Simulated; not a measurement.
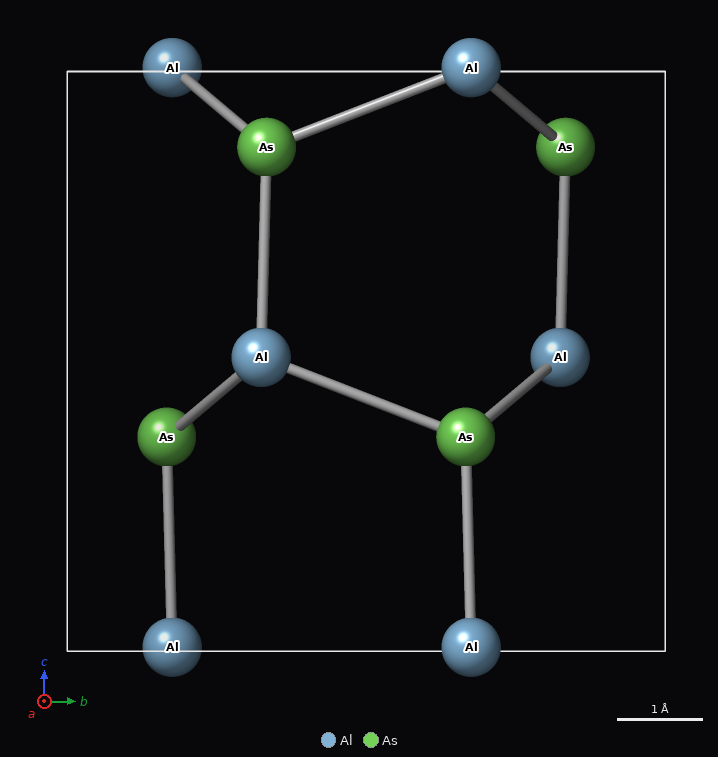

Ball-and-stick model, viewed along the a axis. The lines enclose the conventional unit cell; boundary atoms appear with their images.

Cell dimensions are a = 4.04 Å, b = 7.10 Å, c = 6.89 Å, α = 90.00°, β = 91.10°, γ = 90.00°.

The composition is AlAs.

What lattice type does the structure have?

Base-centred monoclinic.

What extended units do the bonds make?

The bonds build a three-dimensional framework.

Origin of the cell: a structure listed in the Materials Project. The cell was then strained or its atoms displaced on purpose. It was the input of a calculation with the program.

The PBE single point behind this (4 atoms in its input) needed 36 s of wall time on one thread (processor not recorded). The program was a development build.
